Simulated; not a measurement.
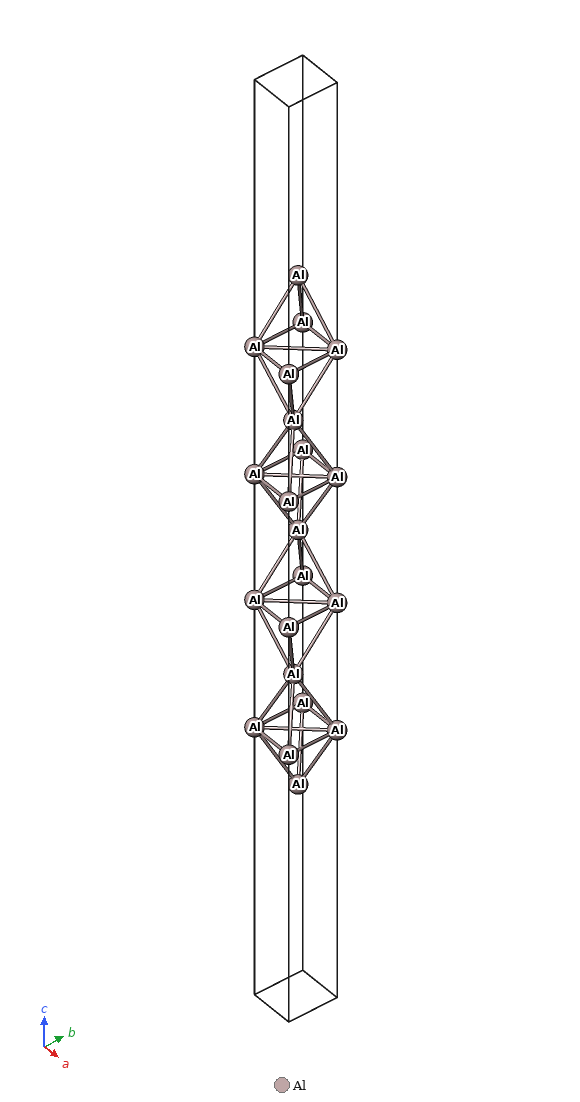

Drawn in the ball-and-stick manner and seen from a general direction. Atoms at the boundary of the simulation cell (the box) are drawn once for each face, edge or corner they touch.

The element is aluminium. The cell holds nine atoms. By contacts within bonding range, the coordination numbers are Al 9 to 12 (mean 11.3). The contacts within bonding distance build Al layers parallel to (001).

Provenance: a structure based on an entry of the Materials Project, from which, or from its relaxed cell, a slab was cut. The atoms were relaxed in a fixed cell with the program, DFT PBE, scalar-relativistic, plane waves, PAW.

Cost: the PBE relaxation behind this took 58 s (wall time) on one thread of Intel Xeon at 2.5 GHz (Skylake/Cascade Lake). Shared host; development build.
